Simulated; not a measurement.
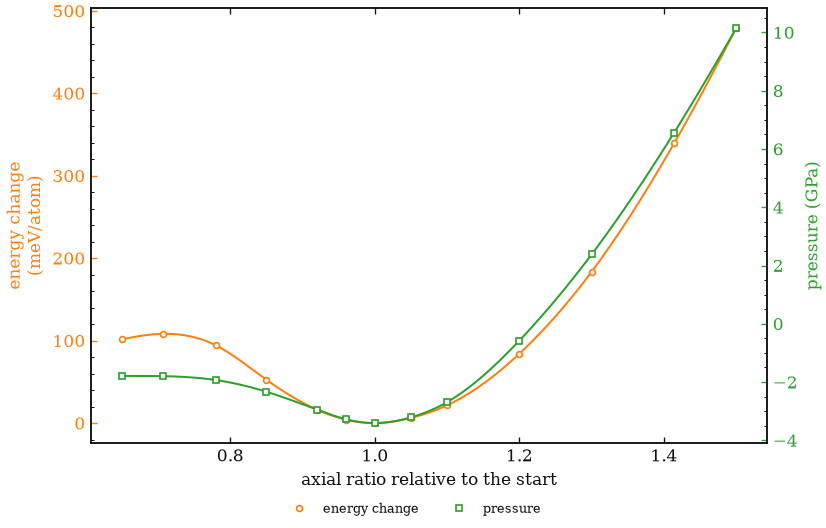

The plot gives the computed energy change and pressure against relative axial ratio for Al, space group Fm-3m (No. 225).

The given structure:
```xyz
1
Lattice="0.0000 2.0240 2.0240 2.0240 0.0000 2.0240 2.0240 2.0240 0.0000" Properties=species:S:1:pos:R:3 pbc="T T T"
Al    0.0000    0.0000    0.0000
```

Method: deformation of a crystal at fixed volume, lengths along the axis scaled against those across it, fractional coordinates fixed, by plane-wave density functional theory with PAW datasets, free energies less that of the undisturbed cell, pressure positive in compression; scalar-relativistic. Level: r2SCAN, no spin polarisation.

wave cutoff 500 eV; k mesh 22×22×22; occupations Gaussian; smearing width 0.2 eV; k shift (0, 0, 0) (mesh steps); start as given; path tetragonal; axis direction (0, 0, 1) (Cartesian unit vector).

> At which relative axial ratio is the energy change least?

The lowest computed point is at relative axial ratio 1.000 (0 meV/atom); the curve passes over a maximum at 0.707 (108 meV/atom) and turns down again towards the edge of the range.

> How does the pressure vary with relative axial ratio?

It goes from −1.8 GPa at relative axial ratio 0.650 to 10.1 GPa at 1.500, not monotonically, with a low of −3.4 GPa at 1.000, and changes sign near 1.22.

Caveats: reference crystal is not relaxed.

Time and hardware: 13 of the runs behind this (r2SCAN single point) needed 6.9 to 19 s of wall time each (median 17 s), on one thread of Intel Xeon at 2.5 GHz (Skylake/Cascade Lake). Launch command: `dft run input.yaml --threads 1 --pin off --max-ram 2560MiB --backend cpu --events-out ev --progress --plain --runs-dir out`. The hosts were shared with other jobs. The program was a development build.
